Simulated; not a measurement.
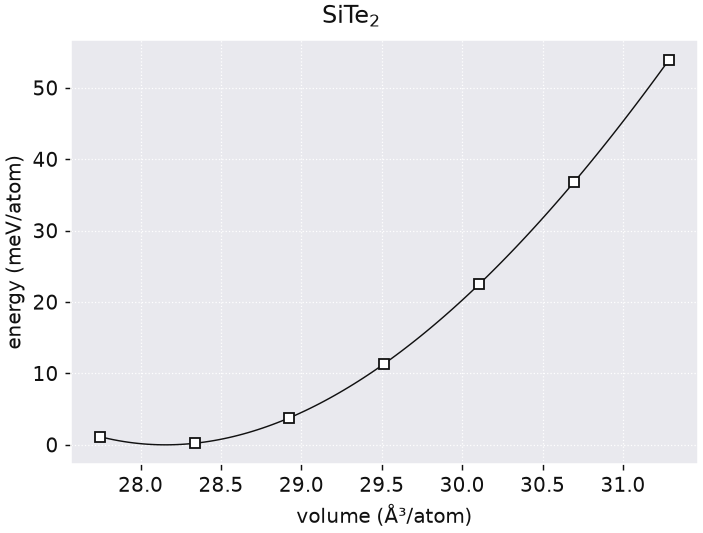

The figure shows the energy against volume for SiTe₂, space group P-3m1 (No. 164).

The given structure:
```xyz
3
Lattice="3.8005 0.0000 0.0000 -1.9002 3.2913 0.0000 0.0000 0.0000 7.0791" Properties=species:S:1:pos:R:3 pbc="T T T"
Te    1.9002    1.0971    1.6041
Te    0.0000    2.1942    5.4750
Si    0.0000    0.0000    0.0000
```

Calculation: plane-wave DFT, no spin polarisation; energies at scaled volumes of the given cell, shape and fractions fixed, counted from the fit's minimum, third-order Birch-Murnaghan fit. Level: LDA.

- k mesh: 8×8×4
- occupations: Fermi–Dirac
- smearing width: 0.05 eV
- potentials: built-in PAW
- wave cutoff: 420 eV
- density cutoff: 1680 eV

This calculation gives: equilibrium volume 28.16 Å³/atom and bulk modulus 60.5 GPa.

Now the level changes from LDA to r2SCAN. The second calculation uses wave cutoff 500.0 eV. What happens?

The equilibrium volume rises from 28.16 to 29.51 Å³/atom (+4.8 %) and the bulk modulus falls from 60.5 to 55.9 GPa (−7.6 %).

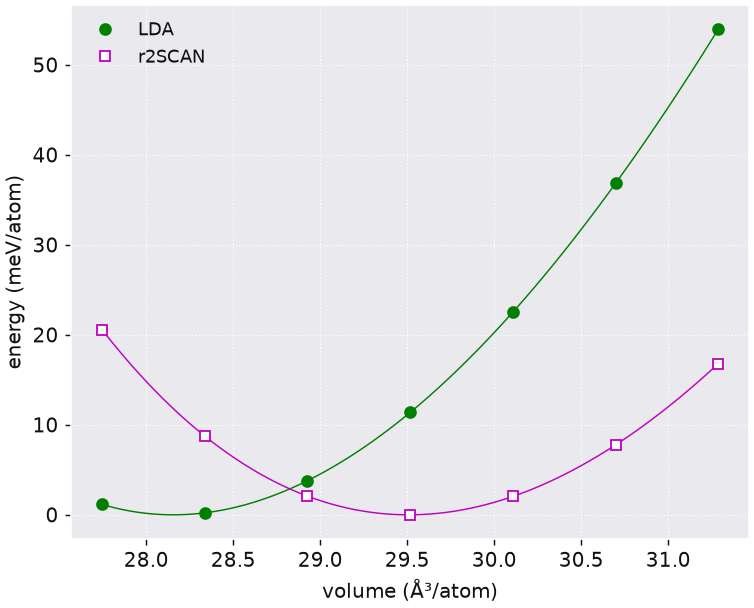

The two results together.

For both, limits of the calculation: the atomic fractions, and in a volume scan the shape, are frozen while scaling, which makes layered, chain and framework solids too stiff.

V0 and the bulk modulus come from third-order Birch–Murnaghan fits.

Wall times with 3 atoms in the input: LDA single point (7 runs), 1.5 to 1.9 s each; r2SCAN single point (7 runs), 3.5 to 5.9 s each; LDA equation of state, 12 s; r2SCAN equation of state, 31 s. They ran on 2 threads of AMD EPYC 7R43 (Zen 3). This isn't a like-for-like benchmark. The hosts were shared, so the times are rough. The program was a development build.
